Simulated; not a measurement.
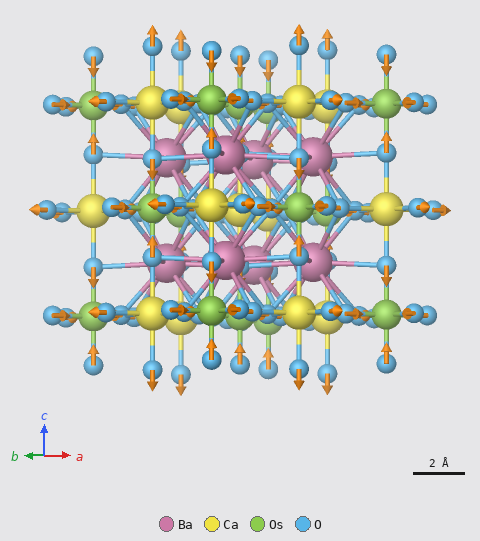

This is a relaxation of a crystal of Ba2CaOsO6 (built on the database type) (coarse preliminary run). The starting structure is drawn; orange arrows show the displacements (the part carried along by the change of the cell is left out), 30 times their true length.

The picture is a ball-and-stick view of the conventional cell (4 times the calculation's cell), seen from a free direction. Lengths and directions refer to the drawn axes.

Case: structure reported for this formula (Fm-3m, No. 225).

Theory: DFT PBE, scalar-relativistic, plane waves, PAW.

Input
```yaml
crystal:
  lattice:
    - [0.0, 4.1795, 4.1795]
    - [4.1795, 0.0, 4.1795]
    - [4.1795, 4.1795, 0.0]
  atoms:
    - { symbol: Ba, position: [0.25, 0.25, 0.25] }
    - { symbol: Ba, position: [0.75, 0.75, 0.75] }
    - { symbol: Ca, position: [0.5, 0.5, 0.5] }
    - { symbol: Os, position: [0.0, 0.0, 0.0], spin: 0.9 }
    - { symbol: O, position: [0.767, 0.233, 0.233] }
    - { symbol: O, position: [0.233, 0.767, 0.233] }
    - { symbol: O, position: [0.233, 0.767, 0.767] }
    - { symbol: O, position: [0.767, 0.233, 0.767] }
    - { symbol: O, position: [0.233, 0.233, 0.767] }
    - { symbol: O, position: [0.767, 0.767, 0.233] }
basis:
  ecutwfc: 420
kpoints:
  mp_grid: { grid: [4, 4, 4] }
hamiltonian:
  xc: pbe
scf:
  occupations: { method: gaussian, width: 0.1 }
  lower_state_search: "off"
output:
  forces: true
  stress: true
  eigenvalues: true
  populations: true
magnetization:
  spin_polarized: true
relax:
  adjacent_minimum: "off"
  f_tol: 0.04
  max_steps: 70
  cell: { stress_tol: 0.4 }
```

Command:
```bash
dft run input.yaml --threads 1 --pin off --max-ram 2560MiB --backend cpu --events-out ev --progress --plain --runs-dir out
```

Atoms of which element are displaced furthest, and by how much?

Oxygen: up to 0.029 Å, against 0.000 Å for barium.

What happened in the run?

The largest moves relative to the cell, 0.029 Å, are those of O5, O6, O7, O8, O9 and O10. O7 goes along +a. Ba and Os and Ca stay in place. The volume changes by +2.3 %, with a = b = c 8.359 → 8.422 Å (+0.8 %). Near-neighbour distances that change, for instance: Ca3–O10 2.232 → 2.277 Å, Ba1–O10 2.959 → 2.983 Å, Os4–O10 1.948 → 1.934 Å. The space group stays Fm-3m (No. 225). Over 3 accepted moves (4 points after the start) the energy falls by 7.7 meV per atom. The largest force component goes from 0.74 to 0.0013 eV/Å. The pressure goes from 1.36 to 0.13 GPa. At 1 point the geometry stayed and the basis and grid were re-selected for the new cell (energy shift of 1.1 meV per atom at most each time). The run took 58 s on 1 thread of Arm Neoverse V1, with other jobs on the host, peak memory 0.51 GiB.
